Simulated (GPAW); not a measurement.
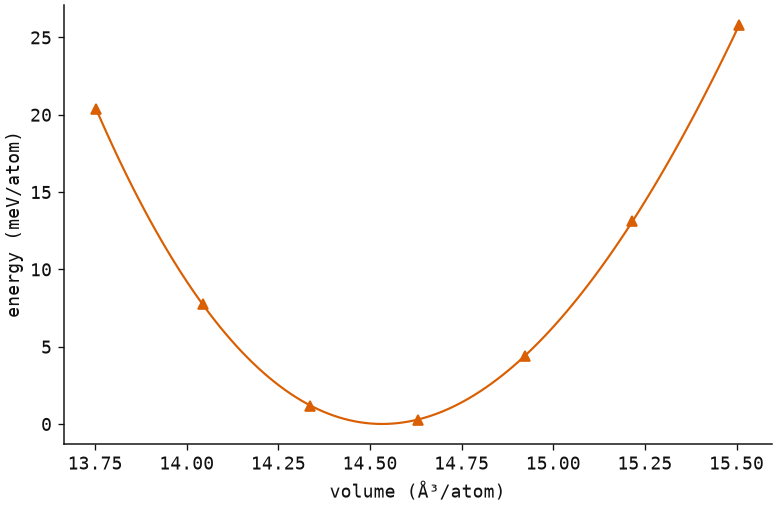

The plot gives the computed energy against volume for TiSi, space group Cmmm (No. 65).

Starting cell:
```xyz
2
Lattice="1.8162 -2.1176 0.0000 1.8162 2.1176 0.0000 0.0000 0.0000 3.8039" Properties=species:S:1:pos:R:3 pbc="T T T"
Ti    1.8162    0.0000    0.0000
Si    0.0000    0.0000    1.9020
```

How it was computed, with GPAW 26.7.0: PAW DFT in plane waves, on a grid or in atomic orbitals, no spin polarisation; energies at scaled volumes of the given cell, shape and fractions fixed, counted from the fit's minimum, third-order Birch-Murnaghan fit. Level: r2SCAN.

k mesh 8×8×6; occupations Fermi–Dirac; smearing width 0.05 eV; potentials GPAW PAW data sets (gpaw data 1.2.1); wave cutoff 600 eV; program settings basis pw.

From this curve and the settings, what does the calculation give for the pressure at the same points?

The pressure falls from 8.22 GPa at volume 13.75 Å³/atom to −8.57 GPa at 15.51 Å³/atom, and changes sign near 14.49 Å³/atom.

| volume (Å³/atom) | pressure (GPa) |
| --- | --- |
| 13.75 | 8.22 |
| 14.04 | 4.69 |
| 14.34 | 1.50 |
| 14.63 | −1.40 |
| 14.92 | −4.03 |
| 15.22 | −6.42 |
| 15.51 | −8.57 |

Keep in mind: the fit and the printed pressures don't fully agree; the atomic fractions, and in a volume scan the shape, are frozen while scaling, which makes layered, chain and framework solids too stiff.

Time and hardware: the r2SCAN equation of state behind this (2 atoms in its input) took 6.9 min on one thread of Arm Neoverse V2. The host was shared, so the time is rough.
